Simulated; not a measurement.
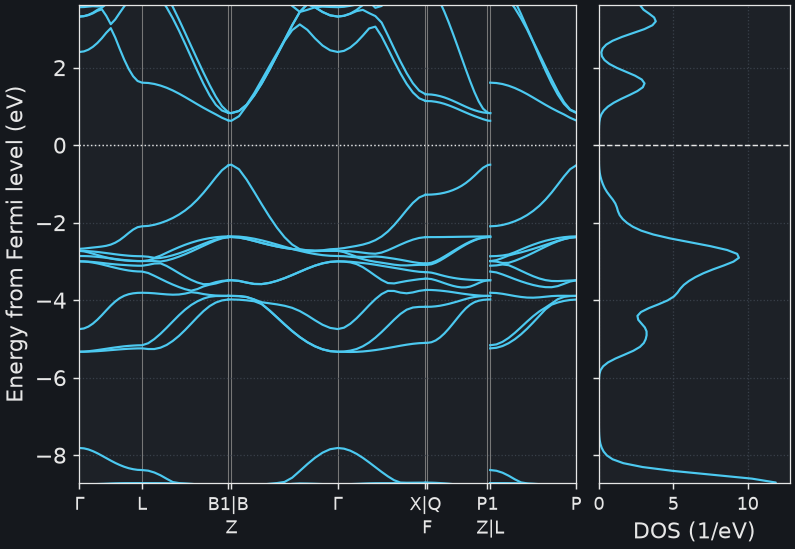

Band structure and density of states. Energies are counted from the Fermi level. The DOS curve is built from the levels of the k mesh with Gaussians 0.55 eV wide, which also blur the band edges; ripples of that width can come from the mesh.

Which of these calculations gave it?
A. bcc V, space group Im-3m, 1 atom in the primitive cell (cubic a = 3.029 Å); r2SCAN
B. CsGeBr3, space group R3m, 5 atoms in the primitive cell (a = 7.939 Å, c = 10.005 Å (hexagonal axes)); PBEsol
C. SrC2, space group I4/mmm (No. 139), 3 atoms in the primitive cell (a = 4.114 Å, c = 6.766 Å (tetragonal axes)); r2SCAN+SOC

Answer. B. The bands leave a gap. The gap along this path is 1.13 eV and direct: both edges lie at Z. At P1 the lowest conduction band lies only 0.01 eV higher. At P1 the top valence band lies only 0.02 eV lower. The top valence level at Z is a single band, not degenerate (spin aside). The top valence band spans 2.2 eV and the lowest conduction band 2.5 eV. A rhombohedral lattice: the path Γ–L–B1|B–Z–Γ–X|Q–F–P1–Z|L–P runs through the special points of its Brillouin zone.

Method: PBEsol, built-in PAW, no spin polarisation, no spin-orbit coupling, 5×5×5 k mesh, 420 eV cutoff, Fermi-Dirac smearing of 0.05 eV.

Spin-orbit coupling is left out, which matters for Br and Ge. The PAW data sets were made with another functional. LDA, GGA and most meta-GGA functionals understate gaps. The cell comes from a database of computed structures, and whether it is the stable form of this composition wasn't checked. In reduced coordinates of the cell that was run, L is (0.5, 0, 0), B1 is (0.5, 0.481, −0.481), B is (0.519, 0.5, 0.481), Z is (0.5, 0.5, 0.5), X is (0.491, 0, −0.491), Q is (0.509, 0.491, 0), F is (0.5, 0.5, 0), P1 is (0.509, 0.509, 0.481) and P is (0.519, 0.491, 0.491).

Wall-clock times: r2SCAN band structure, 13 s on 2 threads of Arm Neoverse V2; PBEsol band structure (5 atoms), 19 s on 2 threads of Intel Xeon 6975P-C (Granite Rapids); r2SCAN band structure with spin-orbit coupling (3 atoms), 73 s on 2 threads of Arm Neoverse V1. Launch command of the longest: `dft run input.yaml --threads 2 --pin off --max-ram 5632MiB --backend cpu --events-out ev --progress --plain --runs-dir out`. Each time covers all that its run computed. The hosts were shared, and the program was a development build.
